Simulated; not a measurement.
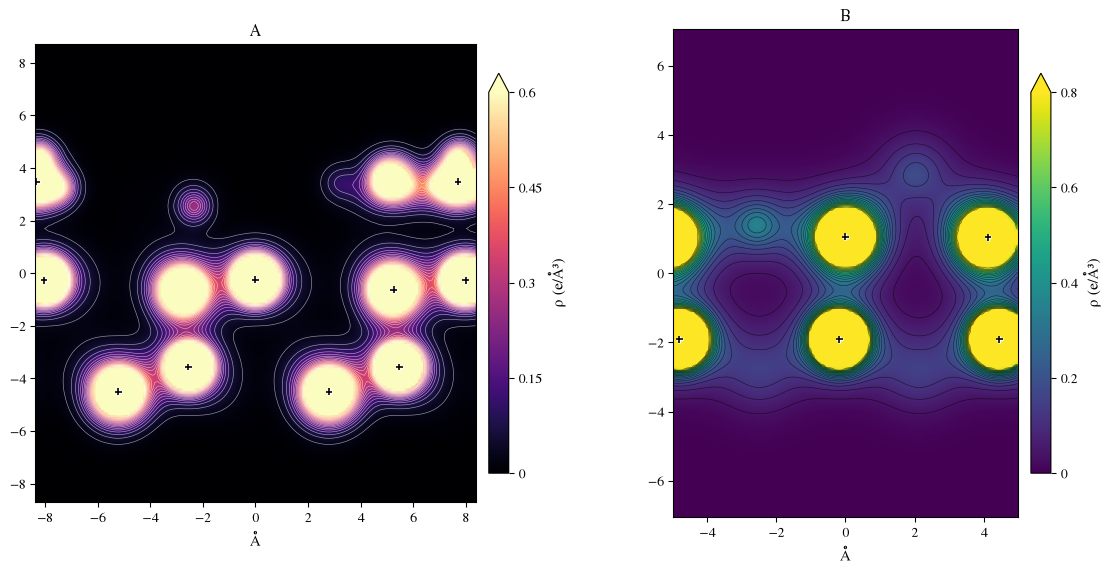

The valence electron density of 2 systems, each on a plane through atoms (crosses mark nuclei in the plane).

Theory: DFT PBE+D3(BJ), scalar-relativistic, plane waves, PAW.

System 1: In8Sb8H8C7 (slab), the (110) plane of the calculation cell, a cut from vacuum to vacuum. 

```xyz
31
Lattice="9.2586 0.0000 0.0000 -4.6293 8.0182 0.0000 0.0000 0.0000 27.2687" Properties=species:S:1:pos:R:3 pbc="T T T"
Sb    4.6293    0.0000    8.0001
Sb    2.3147    4.0091    8.0001
Sb    0.0000    0.0000    8.0001
Sb   -2.3147    4.0091    8.0001
In   -2.3146    6.6818    8.9449
In    0.0000    2.6727    8.9449
In    2.3147    6.6818    8.9449
In    4.6294    2.6727    8.9449
Sb    1.9859    6.5469   11.8881
Sb    4.6176    2.7098   11.9573
Sb   -2.1325    6.6007   11.9063
Sb   -0.0531    2.9946   11.8542
In   -0.0866    5.3518   13.7066
In    2.1742    1.3445   12.2665
In    4.5614    5.5224   12.2469
In    7.0348    1.2649   12.3320
C     4.2073    5.4969   15.9849
C     3.6266    6.8747   15.8164
C     4.4341    7.9641   15.4676
C     8.5184    1.2227   15.3130
C     7.1450    1.4288   15.4856
C     6.3282    0.3470   15.8338
C     2.2533    7.0989   16.0054
H     4.0982    5.1444   17.0211
H     5.2751    5.4768   15.7316
H     3.6917    4.7665   15.3430
H    -3.7556    7.8086   15.3105
H    -0.0974    2.0616   15.0455
H     6.7201    2.4266   15.3681
H     5.2556    0.4934   15.9636
H     1.6091    6.2617   16.2799
```

System 2: InSb (slab), the (010) plane of the calculation cell, a cut from vacuum to vacuum. 

```
CELL_PARAMETERS angstrom
9.25864 0.00000 0.00000
-4.62932 8.01822 0.00000
0.00000 0.00000 27.26868
ATOMIC_POSITIONS crystal
Sb 0.50000 0.00000 0.29338
Sb 0.50000 0.50000 0.29338
Sb 0.00000 0.00000 0.29338
Sb 0.00000 0.50000 0.29338
In 0.16667 0.83333 0.32803
In 0.16667 0.33333 0.32803
In 0.66667 0.83333 0.32803
In 0.66667 0.33333 0.32803
Sb 0.62274 0.81650 0.43596
Sb 0.66771 0.33796 0.43850
Sb 0.18128 0.82321 0.43663
Sb 0.18101 0.37348 0.43472
In 0.32437 0.66745 0.50265
In 0.31867 0.16768 0.44984
In 0.83703 0.68873 0.44912
In 0.83868 0.15775 0.45224
```

**Match each panel to its system.**

Panel A is system 1, In8Sb8H8C7: the plane holds Sb, In and C. In–Sb (2.79 Å): the density is about 0.37 e/Å³ at the midpoint. Panel B is system 2, InSb: the plane holds In and Sb.

Cost: of two timed runs behind this (PBE+D3(BJ) single point; inputs of 16 to 31 atoms), the shorter took 40 s of wall time and the longer 65 s, on 4 threads of Arm Neoverse V2. Launch command: `dft run input.yaml --threads 4 --pin off --max-ram 10240MiB --backend cpu --events-out ev --progress --plain --runs-dir out`. The hosts were shared, so the times are rough. The program was a development build.
